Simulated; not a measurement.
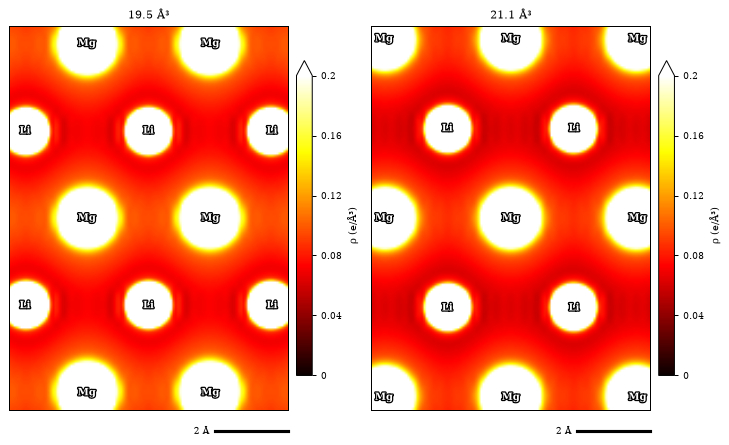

LiMg. The valence pseudo-density of cells scaled evenly to different volumes (given per atom above each panel), on the (011) plane of each (indices in the axes of the cell below), at one length scale and on one colour scale.

A structure from a database of computed crystals, not necessarily the ambient phase.

All numbers below come from an electronic-structure code, Kohn-Sham DFT of a periodic cell, PBE, built-in PAW.

Core electrons are frozen (PAW), and the valence fields are smoothed inside the atomic spheres.

The largest cell:

```yaml
crystal:
  lattice:
    - [3.48231, 0.00000, 0.00000]
    - [0.00000, 3.48231, 0.00000]
    - [0.00000, 0.00000, 3.48231]
  atoms:
    - { symbol: Mg, position: [0.50000, 0.50000, 0.50000] }
    - { symbol: Li, position: [0.00000, 0.00000, 0.00000] }
```

| volume (Å³/atom) | Li–Mg contact in the plane (Å) | ρ at its midpoint (e/Å³) | pressure (GPa) | 
| --- | --- | --- | --- |
| 19.52 | 2.938 | 0.085 | 0.9 | 
| 20.32 | 2.977 | ? | ? | 
| 21.11 | 3.016 | 0.078 | −1.1 | 

> What values belong in the row with question marks?

Over the known rows ln ρ falls by 1.10 per Å of Li–Mg distance (the line through the two), which gives 0.081 e/Å³ at 2.977 Å; the calculation gives 0.082 e/Å³. For the pressure, a straight line in volume between the neighbouring rows gives −0.1 GPa; the calculation gives −0.2.

Time and hardware: 3 timed runs behind this (PBE single point; inputs of 2 atoms) needed 0.92 to 0.98 s of wall time each, on 2 threads of Intel Xeon at 2.7 GHz. Launch command: `dft run input.yaml --threads 2 --pin off --max-ram 5120MiB --backend cpu --events-out ev --progress --plain --runs-dir out`. The hosts were shared, and the program was a development build.
